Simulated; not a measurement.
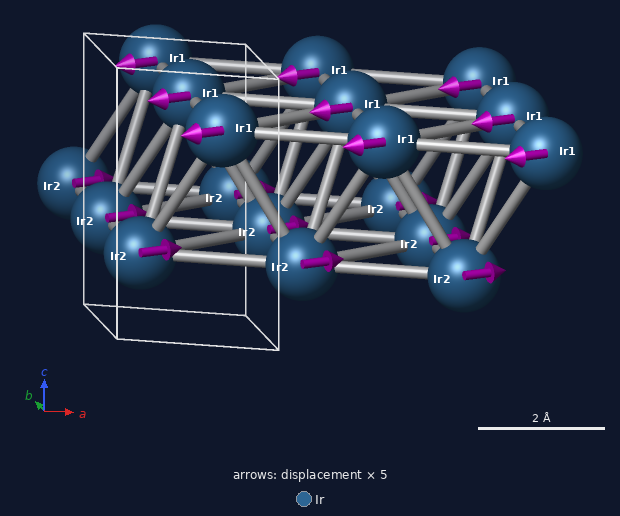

This is a relaxation of solid Ir (set up in P-1). The starting structure is drawn; purple arrows show the displacements (the part carried along by the change of the cell is left out), 5 times their true length.

The picture is a ball-and-stick view of the cell of the calculation, repeated 3 × 3 × 1 with one cell outlined, seen slightly off an axis.

Method: DFT r2SCAN, scalar-relativistic, plane waves, PAW.

Input file:
```yaml
crystal:
  lattice:
    - [2.7292665793, 0.0, 0.0]
    - [-1.3646332897, 2.3636141914, 0.0]
    - [0.0, 0.0, 4.4217407521]
  atoms:
    - { symbol: Ir, position: [0.7276919922, 0.3788848267, 0.7507165353] }
    - { symbol: Ir, position: [0.2723080078, 0.6211151733, 0.2492834647] }
basis:
  ecutwfc: 500
kpoints:
  mp_grid: { grid: [12, 12, 8] }
hamiltonian:
  xc: r2scan
scf:
  occupations: { method: gaussian, width: 0.15 }
output:
  forces: true
  stress: true
  eigenvalues: true
relax:
  adjacent_minimum: "off"
  f_tol: 0.01
  max_steps: 80
  cell: { stress_tol: 0.1 }
```

Run as
```bash
dft run input.yaml --threads 1 --pin off --max-ram 2560MiB --backend cpu --events-out ev --progress --plain --runs-dir out
```

**What did the optimiser do to the structure, and how much energy did it gain?**

The largest moves relative to the cell, 0.15 Å, are those of Ir1 and Ir2. Ir1 goes along [−3 −2 0]. The drawn cell changes at constant volume: a = b 2.729 → 2.726 Å (−0.1 %), c 4.422 → 4.432 Å (+0.2 %). Near-neighbour distances that change, for instance: Ir1–Ir2 2.554 → 2.718 Å, Ir1–Ir2 (another image) 2.858 → 2.718 Å, Ir1–Ir2 (another image) 2.778 → 2.718 Å. Within 0.06 Å the space group is P2_1/m at the start and P6_3/mmc at the end; at a tighter tolerance it can be lower. Over 5 accepted moves (7 points after the start) the energy falls by 114 meV per atom. The largest force component goes from 1.1 to under 0.0001 eV/Å. Pressure: 4.42 GPa at the start and 0.00 GPa at the end. At 2 points the geometry stayed and the basis and grid were re-selected for the new cell (energy shift of less than 0.05 meV per atom at most each time). Cost: 9 min on 1 thread of Intel(R) Xeon(R) Processor @ 2.50GHz (Skylake/Cascade Lake) (shared host), peak memory 0.71 GiB.
